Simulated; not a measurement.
# CaSi2 (P-3m1): phonons with LDA

Aim: the phonons of CaSi2 with LDA.

Program: an electronic-structure code. These are calculated values, not measurements. Logs are shortened: lines on timing, memory, paths and dates and some standing lists are left out, and cuts for length are marked.

### 1 Starting point

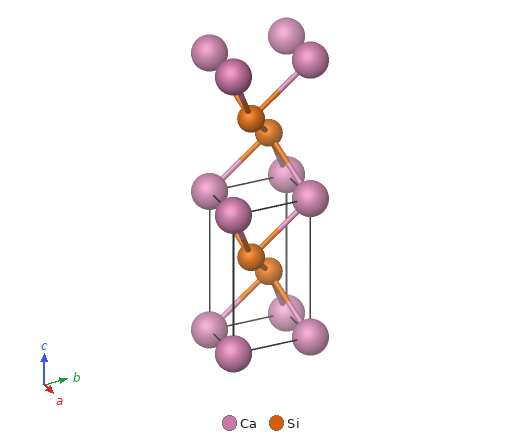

The structure, seen slightly off an axis (calcium pink, silicon orange).

Measurements of this composition are mostly on another form, of space group No. 166.

### 2 Phonons, LDA

File input.yaml:

```yaml
crystal:
  lattice:
    - [3.85, 0.0, 0.0]
    - [-1.925, 3.3341978046, 0.0]
    - [0.0, 0.0, 5.2]
  atoms:
    - { symbol: Ca, position: [0.0, 0.0, 0.0] }
    - { symbol: Si, position: [0.6666666667, 0.3333333333, 0.6] }
    - { symbol: Si, position: [0.3333333333, 0.6666666667, 0.4] }
hamiltonian:
  xc: lda
  pseudopotentials: { kind: paw }
kpoints:
  mp_grid: { grid: [6, 6, 4] }
scf:
  occupations: { method: fermi_dirac, width: 0.05 }
phonons:
  method: dfpt
```

Potentials or basis: built-in PAW.

Command:

```console
$ dft run input.yaml --threads 2 --pin off --max-ram 5632MiB --backend cpu --events-out ev --progress --plain --runs-dir out
```

What it wrote:

```text
Warning: RAYON_NUM_THREADS=2 ignored (pool sized by the plan → 2); use --threads N
Engine: dft, aarch64-unknown-linux-gnu
Pseudopotentials: kind: paw
Pseudopotential: Ca, paw, valence charge 10, recommended cutoff 420 eV (normal), Ca.paw
Pseudopotential: Si, paw, valence charge 4, recommended cutoff 420 eV (normal), Si.paw
Functional definition: SPW92
  exchange = slater_x
  correlation = pw_c
Crystal: 3 atoms, lattice volume = 66.751 Å³
Basis set: ecut = 420 eV, 1301 PW (Γ), exchange–correlation on 54×54×72 points (8 copies of the dense FFT grid, shifted against one another)
Bands: 13, of which v1, the nominal top of the filled ones, is band 9 counted from 1 (8 counted from 0)
Symmetry: 12 space group operations
k-points: 47 of 144 (irreducible under 2 space group operations, time reversal used)
Non-local potential: Ca, projectors of the file, l = 0: 3, l = 1: 2, l = 2: 2
Non-local potential: Si, projectors of the file, l = 0: 2, l = 1: 2, l = 2: 2
PAW form: soft (Blöchl's): semilocal exchange-correlation on the pseudo side does not see the compensation charge
PAW frozen core: Ca, regenerated for the run's functional, and the local potential with it (the file was generated under x = pbe(κ = 0.804, μ = 0.2195149727645171), c = pbe(β = 0.06672455060314922))
PAW frozen core: Si, regenerated for the run's functional, and the local potential with it (the file was generated under x = pbe(κ = 0.804, μ = 0.2195149727645171), c = pbe(β = 0.06672455060314922))
PAW one-centre angular grid: Ca, 110 points (default); XC on 64 Gauss nodes
PAW one-centre angular grid: Si, 110 points (default); XC on 64 Gauss nodes
Initial density: superposition of atomic densities (neutral atoms: chi_scale 0, normalization atom), corrected by the library's trained network
Initial wavefunctions: pseudopotential atomic-orbital guess
Functional: x = slater, c = lda
SCF iter   1: F=—  HF=-2991.029961 eV  |F-HF|=—  |Δ(HF+E_count)|=         —  Δρ=5.56e-3  dr2=1.65e-2  ethr=1.77e-3  ⟨swp⟩=7.3  Hψ=4530  notcnv=0
preconditioner: auto → none  [insulator: Δε(μ)=0.313 eV  Ē_g=6.472 eV  σ=0.050 eV  W_gap=0.61  n_scr=8 (ndim 8)  ℏωp=14.4 eV  f_vac=0.000  D(μ)=0.41/eV (n_scr^D=0)  ε∞_Penn≈5.9]
SCF iter   2: F=—  HF=-2991.027128 eV  |F-HF|=—  |Δ(HF+E_count)|=   2.83e-3  Δρ=2.58e-3  dr2=2.76e-3  ethr=9.18e-5  ⟨swp⟩=1.9  Hψ=1125  notcnv=0
SCF iter   3: F=—  HF=-2991.027017 eV  |F-HF|=—  |Δ(HF+E_count)|=   1.10e-4  Δρ=7.68e-4  dr2=8.48e-4  ethr=1.53e-5  ⟨swp⟩=2.1  Hψ=954  notcnv=0
SCF iter   4: F=—  HF=-2991.026808 eV  |F-HF|=—  |Δ(HF+E_count)|=   2.09e-4  Δρ=1.29e-4  dr2=2.15e-5  ethr=4.71e-6  ⟨swp⟩=2.0  Hψ=777  notcnv=0
SCF iter   5: F=—  HF=-2991.026804 eV  |F-HF|=—  |Δ(HF+E_count)|=   4.54e-6  Δρ=3.07e-5  dr2=2.81e-7  ethr=1.19e-7  ⟨swp⟩=2.0  Hψ=813  notcnv=0
SCF iter   6: F=—  HF=-2991.026804 eV  |F-HF|=—  |Δ(HF+E_count)|=   1.06e-7  Δρ=3.96e-6  dr2=5.33e-9  ethr=1.56e-9  ⟨swp⟩=1.7  Hψ=785  notcnv=0
SCF iter   7: F=—  HF=-2991.026804 eV  |F-HF|=—  |Δ(HF+E_count)|=   2.10e-9  Δρ=4.51e-7  dr2=1.23e-10  ethr=2.96e-11  ⟨swp⟩=2.3  Hψ=777  notcnv=0
SCF iter   8: F=-2991.026804 eV  HF=-2991.026804 eV  |F-HF|=9.09e-13  |Δ(HF+E_count)|=  2.73e-12  Δρ=6.22e-8  dr2=1.50e-12  ethr=1.00e-12  ⟨swp⟩=5.8  Hψ=2599  notcnv=0
SCF 1 converged in 8 iterations: F = -2991.026804 eV  dr2 = 1.50e-12
DFPT response loops at Γ: preconditioner auto → Kerker (q_TF=auto, 2.193 Å⁻¹) (partly filled bands, converged f_vac=0.000); β = 1.00, the filter's whole step (`scf.mixing.beta` (0.50) is not read by the response loops under this deck's `scf.mixing.preconditioner`; to damp them name `kerker` or `kerker_dos`, under which they read `scf.mixing.beta`, and type it under 1.00, their step now; both keys bind the ground state too); Broyden in place of MSR1
SCF converged after 8 iterations
Free energy (F): -2991.026804 eV
Harris-Foulkes:  -2991.026804 eV  (|F-HF|=9.09e-13)
Internal energy: -2991.023403 eV  (E = F + TS)
E sigma→0 (E₀):  -2991.025104 eV
Entropy (-TS):   -0.003400 eV (-1.133 meV/atom)
Fermi energy:    7.437636 eV
--- Per-component energies (eV) ---
  E_band       = -128.832737
  E_kinetic    = 356.855980
  E_local      = -825.910339  (includes V_loc(G=0)·N_el)
  E_nonlocal   = 120.597635
  E_hartree    = 277.397104
  E_xc         = -244.565809
  E_vxc        = -263.910492  (∫ρ·V_xc dr)
  E_paw        = -1788.060278  (= ΣΔE_a)
  E_vpaw       = -71.259746  (= ΣTr[D̂ρ^β])
  E_aug_tail   = 0.000007  (compensation charges beyond the density's cutoff)
  E_ewald      = -887.789530
  E_core_change = 0.451827  (= ΣΔE_core)
  E_smearing   = -0.003400  (= −TS)
  E_closure    = 0.000000  (closes the sum)
  Σ components = -2991.026804   (vs F -2991.026804, Δ=0.00e0)
--- Band table (eV; the first three rows and the last of 47) ---
  k-point 0: bands = ["-33.6327", "-14.9756", "-14.8177", "-14.8177", "-3.7919", "2.9155", "4.9033", "6.5001", "6.5001", "9.2798", "9.9378", "9.9378", "10.3542"]
  k-point 1: bands = ["-33.6327", "-14.9807", "-14.8175", "-14.8175", "-3.6549", "1.8791", "6.4412", "6.6450", "6.6450", "9.0279", "9.0279", "9.3346", "10.1571"]
  k-point 2: bands = ["-33.6326", "-14.9858", "-14.8174", "-14.8174", "-3.5016", "1.2198", "6.8326", "6.8326", "8.5401", "8.5401", "8.6349", "8.6803", "9.4017"]
  k-point 46: bands = ["-33.6198", "-14.9514", "-14.9456", "-14.8711", "-1.5382", "0.5718", "3.7352", "4.2125", "5.8672", "8.3997", "8.8783", "9.5265", "10.2247"]
--- Phonons (Γ-DFPT): 4 representative perturbations + reference, on 47 of 144 k-points (Σ response iterations 12) ---
  k mesh reduced under 2 symmetry operations, with k and −k counted as one. Each operation leaves every solved perturbation unchanged. A smaller set is not used because it would not reduce the number of displacements times k-points to solve
  ASR residual: 3.477e-5 → 0.000e0 eV/Å²; symmetrization residual: 1.533e-6 eV/Å²
  ASR residual per site (eV/Å²): 3.48e-5 5.02e-6 5.02e-6
  Γ frequencies (cm⁻¹): 0.00 0.00 0.00 159.31 159.31 163.91 335.24 379.27 379.27
  non-analytic LO–TO correction: not included (Born effective charges unavailable; polar crystals: no LO–TO splitting at Γ)
```

Wall time 15 s (2 threads of Arm Neoverse N1, shared host); peak memory 0.49 GiB.

Results:

```yaml
Free_energy: -2991.0268 eV
Band_gap_on_the_k_mesh: none (metal or under the smearing width)
Highest_phonon_frequency_at_Γ: 379 cm⁻¹
```

Phonon frequencies in cm⁻¹ (negative: imaginary):
```tsv
q point	frequencies
(0.000, 0.000, 0.000)	0 0 0 159 159 164 335 379 379
```
